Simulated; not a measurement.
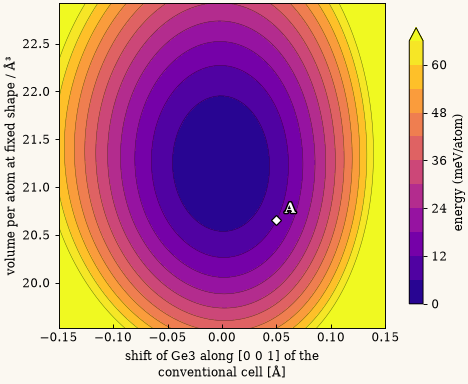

SiGe (P6_3mc, No. 186; 4 atoms in the cell). The energy is mapped over a free internal coordinate and the cell. First axis: shift of Ge3 along [0 0 1] of the conventional cell, Cartesian (0 0 1), its symmetry partners moved as symmetry demands (measured in the relaxed cell). Second axis: volume per atom at fixed shape. Nothing is relaxed (all other coordinates fixed). The scan uses a 7 × 7 grid. Points are written as (first, second). Energies are in meV/atom, from the lowest grid point. The band gap closes in part of the range. Theory: DFT PBEsol, scalar-relativistic, plane waves, PAW. Settings: cutoff 420 eV, k-mesh 12×12×6 in the order of the run's cell vectors, gaussian smearing 0.03 eV, no spin polarisation.

In the figure: filled contours, one colour for all values above the top of the scale, the point A. Between grid points the surface is interpolated.

### Which way does the force act at A, and how strong is it?

A, at (0.05 Å, 20.66 Å³), is not a stationary point. The computed force is 330 meV/atom for each Å towards smaller values of the first coordinate and 15 meV/atom for each Å³ towards larger values of volume per atom at fixed shape.

PAW datasets: the set soft_1.

Cost: the run behind this (4 atoms in its input) took 12 min of wall time on one thread of Intel Xeon Platinum 8259CL (Skylake/Cascade Lake). Launch command: `dft run input.yaml --threads 1 --pin off --max-ram 2048MiB --backend cpu --events-out ev --progress --plain --runs-dir out`. The host was shared with other jobs. The program was a development build.
